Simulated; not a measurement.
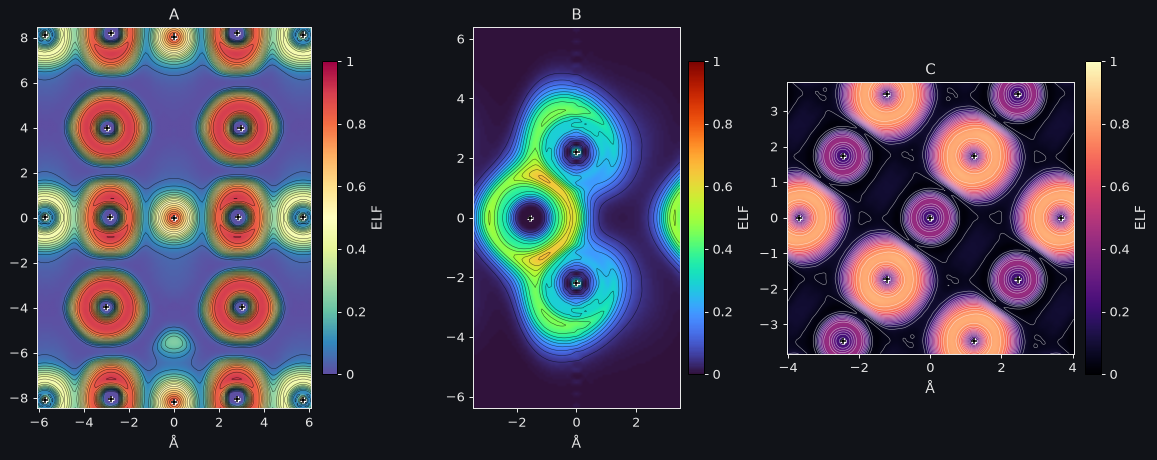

The ELF of 3 systems, each on a plane through atoms (crosses mark nuclei in the plane).

Theory: DFT PBE, scalar-relativistic, plane waves, PAW.

System 1: Cs₈Ag₄Bi₄Br₂₃ (cell charge +1, with a compensating background) (cell with a defect), the (101) plane of the calculation cell. 

System 2: GaSb (slab), the (100) plane of the calculation cell, a cut from vacuum to vacuum. Not relaxed (largest force component 0.8 eV/Å).

```
CELL_PARAMETERS angstrom
4.39385 0.00000 0.00000
0.00000 6.21384 0.00000
0.00000 0.00000 19.39385
ATOMIC_POSITIONS crystal
Ga 0.50000 0.50000 0.38672
Sb 0.00000 0.75000 0.38672
Ga 0.00000 0.00000 0.50000
Sb 0.50000 0.25000 0.50000
Ga 0.50000 0.50000 0.61328
Sb 0.00000 0.75000 0.61328
```

System 3: Mg₁₅O₁₆ (cell charge −2, with a compensating background) (cell with a defect), the (010) plane of the calculation cell. 

> Which map belongs to which system?

Panel A is system 1, Cs₈Ag₄Bi₄Br₂₃: the plane holds Cs, Ag, Bi and Br. Ag–Br (2.81 Å): the ELF is about 0.20 at the midpoint. Panel B is system 2, GaSb: the plane holds Ga and Sb. Ga–Sb (2.69 Å): the ELF peaks at about 0.65 between the atoms. Panel C is system 3, Mg₁₅O₁₆: the plane holds Mg and O.

Wall-clock times: PBE single point (6 atoms), 65 s on one thread; PBE relaxation (2 runs, 31 to 39 atoms), 17 s to 2.4 min each on 4 threads. They ran on Intel Xeon Platinum 8259CL (Skylake/Cascade Lake). Each time covers all that its run computed. The hosts were shared, and the program was a development build.
